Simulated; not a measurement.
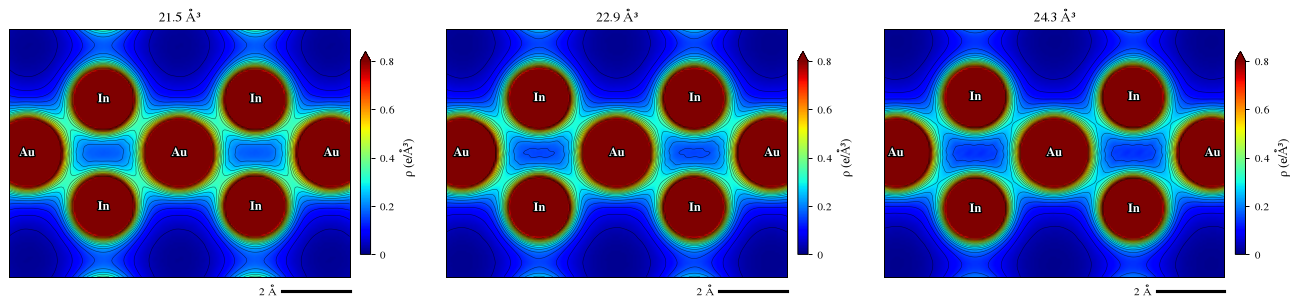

In$_{2}$Au. The valence electron density of cells scaled evenly to different volumes (given per atom above each panel), on the (11̄0) plane of each (indices in the axes of the cell below), at one length scale and on one colour scale.

All numbers below come from an electronic-structure code, Kohn-Sham DFT of a periodic cell, PBE, built-in PAW.

Core electrons are frozen (PAW), and the valence fields are smoothed inside the atomic spheres.

The largest cell:

```yaml
crystal:
  lattice:
    - [0.00000, 3.31476, 3.31476]
    - [3.31476, 0.00000, 3.31476]
    - [3.31476, 3.31476, 0.00000]
  atoms:
    - { symbol: Au, position: [0.00000, 0.00000, 0.00000] }
    - { symbol: In, position: [0.75000, 0.75000, 0.75000] }
    - { symbol: In, position: [0.25000, 0.25000, 0.25000] }
```

| volume (Å³/atom) | In–Au contact in the plane (Å) | ρ at its midpoint (e/Å³) | pressure (GPa) | 
| --- | --- | --- | --- |
| 21.53 | 2.758 | 0.345 | 12.0 | 
| 21.99 | 2.777 | ? | ? | 
| 22.91 | 2.815 | 0.312 | 6.0 | 
| 24.28 | 2.871 | 0.284 | 2.1 | 

Q: What values belong in the row with question marks?

A: Over the known rows ln ρ falls by 1.72 per Å of In–Au distance (a least-squares line), which gives 0.334 e/Å³ at 2.777 Å; the calculation gives 0.333 e/Å³. For the pressure, a straight line in volume between the neighbouring rows gives 10.0 GPa; the calculation gives 9.8.

Run times: 4 timed runs behind this (PBE single point; inputs of 3 atoms) needed 3.6 to 5.5 s of wall time each, on one thread of Intel Xeon at 2.3 GHz. Launch command: `dft run input.yaml --threads 1 --pin off --max-ram 3584MiB --backend cpu --events-out ev --progress --plain --runs-dir out`. The hosts were shared, and the program was a development build.
